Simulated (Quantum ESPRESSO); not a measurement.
# Energy of C along an even scaling of the cell

System: C (Fd-3m, 2 atoms in the cell).
Method: Kohn-Sham DFT of a periodic cell, PBEsol, GBRV 1.5 PBEsol, no spin polarisation (Quantum ESPRESSO 7.5).

The 7 runs differ only in the geometry, by an even scaling of the cell at fixed fractional positions. The structure derives from an entry of the Crystallography Open Database.

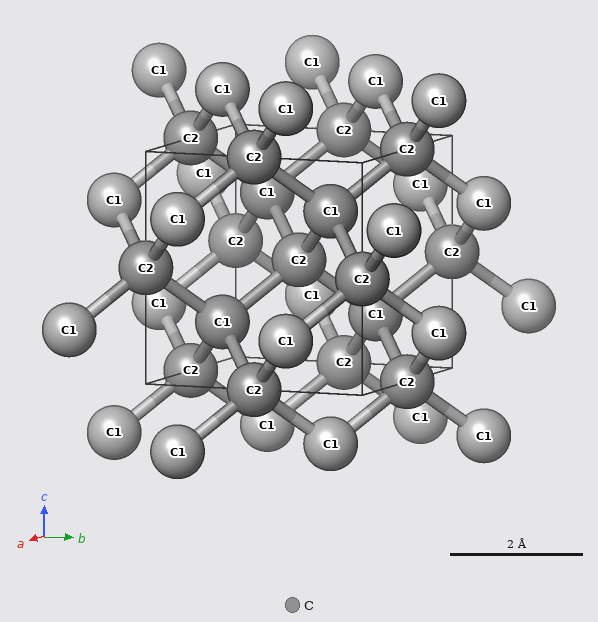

Figure 1. The structure of run 4 (ball-and-stick view of the cell 4 times as large as that of the calculation, set on its symmetry axes, seen slightly off an axis; neighbours outside the cell are drawn fainter; atoms are numbered from 1 in the order of the input).

**Input of run 4**
```
&CONTROL
  calculation = 'scf'
  prefix = 'pwscf'
  outdir = './tmp'
  pseudo_dir = './pseudo'
  tstress = .true.
  disk_io = 'nowf'
/
&SYSTEM
  ibrav = 0
  nat = 2
  ntyp = 1
  ecutwfc = 45
  ecutrho = 360
  nbnd = 9
  occupations = 'smearing'
  smearing = 'fd'
  degauss = 0.00367493
/
&ELECTRONS
  conv_thr = 4d-10
  electron_maxstep = 120
  mixing_beta = 0.5
/
ATOMIC_SPECIES
C     12.0110 c_pbesol_v1.2.uspp.F.UPF
CELL_PARAMETERS angstrom
   0.0000000000    1.7833700000    1.7833700000
   1.7833700000    0.0000000000    1.7833700000
   1.7833700000    1.7833700000    0.0000000000
ATOMIC_POSITIONS crystal
C      0.7500000000    0.7500000000    0.7500000000
C      0.5000000000    0.5000000000    0.5000000000
K_POINTS automatic
13 13 13 0 0 0
```

Command:
```bash
OMP_NUM_THREADS=1 mpirun -n 2 pw.x -nk 2 -in pw.in > pw.out
```

Run 5 differs from it as follows:
```diff
-   0.0000000000    1.7833700000    1.7833700000
-   1.7833700000    0.0000000000    1.7833700000
-   1.7833700000    1.7833700000    0.0000000000
+   0.0000000000    1.7951807415    1.7951807415
+   1.7951807415    0.0000000000    1.7951807415
+   1.7951807415    1.7951807415    0.0000000000
```

**Results, with one run withheld**

```tsv
run	volume per atom (Å³)	free energy per atom, from the lowest run given (meV)	pressure (GPa)	gap on the mesh (eV)
1	5.332	21.15	25.29	4.16
2	5.445	6.92	14.35	4.11
3	5.558	0.09	4.39	4.07
4	5.672	0.00	−4.67	4.02
5	5.785	?	?	?
6	5.899	17.66	−20.44	3.94
7	6.012	34.36	−27.27	3.89
```

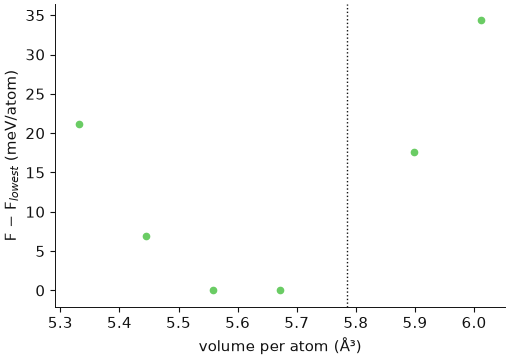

Figure 2. Free energy per atom of the runs given; the dotted line marks run 5.

Fit the runs given and predict run 5.

A cubic polynomial in V^(−2/3) (the Birch–Murnaghan form), fitted to the 6 runs given, misses them by at most 0.02 meV per atom. With x = V^(−2/3) − 0.31544 Å⁻², it reads F = −0.58517 − 370.18 x + 1.773e+05 x² − 95790 x³ (meV per atom). At run 5 it gives 5.99 meV per atom, and the run itself gives 6.02. The slope of the fit gives a pressure −dF/dV of −12.58 GPa there, and the run prints −12.92 GPa. The two needn't agree exactly: the fit is approximate, and the printed stress carries an error of its own. The fit has its minimum at 5.617 Å³ per atom, where V d²F/dV² gives 450 GPa: the bulk modulus at this level, since symmetry fixes the shape and the positions. The gap on the mesh goes, without turning, from 4.16 eV in run 1 to 3.89 eV in run 7; run 5 has 3.98 eV. These are gaps of this functional on this mesh, which can miss the band edges; they aren't the measured gap.

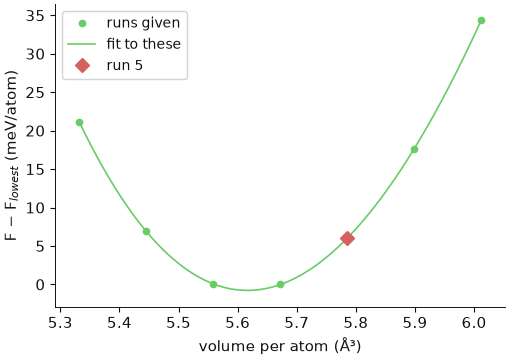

Figure 3. The fit and the withheld run.

**Some lines of the output (run 5)**
```
[...]
     unit-cell volume          =      78.0820 (a.u.)^3
     number of k points=    84  Fermi-Dirac smearing, width (Ry)=  0.0037
     total energy              =     -22.94707489 Ry
     total energy              =     -22.94516116 Ry
     total energy              =     -22.94657653 Ry
     total energy              =     -22.94660033 Ry
     total energy              =     -22.94660078 Ry
     total energy              =     -22.94660080 Ry
     the Fermi energy is    14.9448 ev
!    total energy              =     -22.94660080 Ry
     The total energy is F=E-TS. E is the sum of the following terms:
     Computing stress (Cartesian axis) and pressure
          total   stress  (Ry/bohr**3)                   (kbar)     P=     -129.22
```

Time and hardware: 7 timed runs behind this (PBEsol single point; inputs of 2 atoms) needed 1.9 to 3.2 s of wall time each (median 3.2 s), on 2 MPI ranks of Arm Neoverse V1. The hosts were shared with other jobs.
